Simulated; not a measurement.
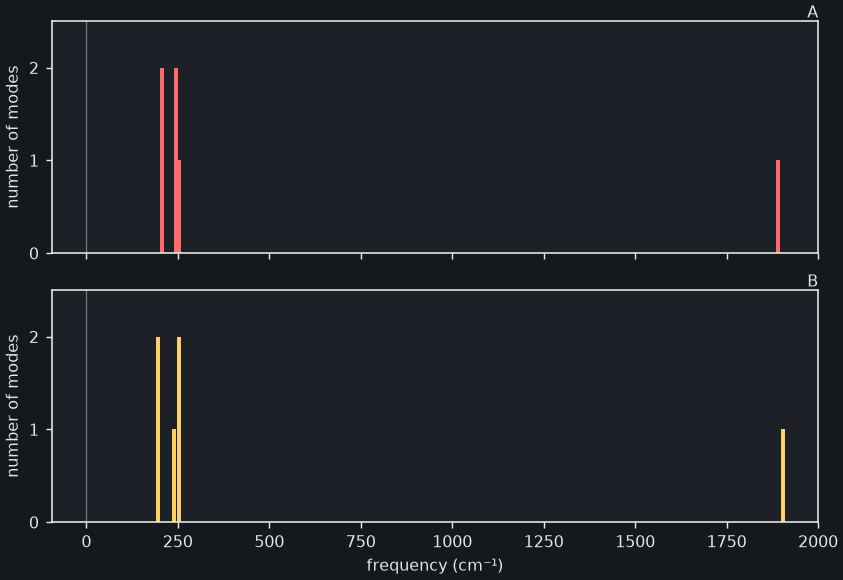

The figure compares two calculations of the zone-centre optical phonon frequencies (the three acoustic modes are left out). The first is for SrC₂, space group I4/mmm (No. 139).

Structure:
```yaml
crystal:
  lattice:
    - [-2.05047, 2.05047, 3.40269]
    - [2.05047, -2.05047, 3.40269]
    - [2.05047, 2.05047, -3.40269]
  atoms:
    - { symbol: Sr, position: [0.00000, 0.00000, 0.00000] }
    - { symbol: C, position: [0.40796, 0.40796, 0.00000] }
    - { symbol: C, position: [0.59204, 0.59204, 0.00000] }
```

Computed with an electronic-structure code: harmonic phonon frequencies at the zone centre with atoms at rest in the given cell, without the long-range term of polar modes, the three translations left out, imaginary frequencies are negative; plane waves with PAW datasets, Γ-centred k mesh. Level: r2SCAN, no spin polarisation.

wave cutoff 500 eV; k mesh 10×10×10; occupations fixed; pressure 0 GPa; phonon method linear response.

In the second, the level changes from r2SCAN to LDA, and the cell is that level's own (17.75 against 19.08 Å³/atom). The second calculation uses wave cutoff 420.0 eV.

**Which of A and B is the second calculation, and what did the change do?**

A. The highest mode falls from 1905.1 to 1891.6 cm⁻¹ (−0.7 %) and the lowest optical mode rises from 196.4 to 206.8 cm⁻¹ (+5.3 %).

Wall-clock times: LDA phonon run, 4.9 min; r2SCAN phonon run, 25 min. They ran on one thread of Arm Neoverse N1. Launch command: `dft run input.yaml --threads 1 --pin off --max-ram 3072MiB --backend cpu --events-out ev --progress --plain --runs-dir out`. Each time covers all that its run computed. The hosts were shared, so the times are rough. The program was a development build.
